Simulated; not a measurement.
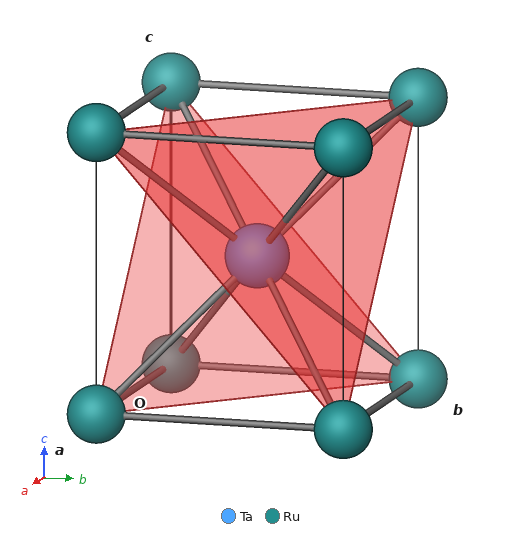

Crystal: TaRu, the end point of a relaxation with DFT r2SCAN, scalar-relativistic, plane waves, PAW. Every member of one family of equally spaced planes, hx + ky + lz = a whole number, that cuts the unit cell is shaded (one member passes through the origin O, touching the cell only at an edge or corner). Geometry calculated from the standardised cell; symmetry tolerance 0.002 Å.

a = 3.043 Å, b = 3.043 Å, c = 3.394 Å, α = 90.00°, β = 90.00°, γ = 90.00°.

### Which (hkl) family is drawn?

(1 1 1); the opposite sign names the same planes. The member next to the origin meets the axes a at 1, b at 1, c at 1.

### What is the spacing?

d = 1.817 Å.

### Which atoms of the cell lie in these planes (within 0.03 Å)?

The Ru atom.

### The space group is No. 123, P4/mmm. How many reflections hkl are equivalent to this one (itself included), and does it occur?

8 reflections are equivalent in the Laue class 4/mmm. The space group allows the reflection.

A run of the r2SCAN cell relaxation behind this (2 atoms in its input) needed 2.9 min on one thread of Arm Neoverse N1, with a peak memory of 0.53 GiB. The host was shared, and the program was a development build.
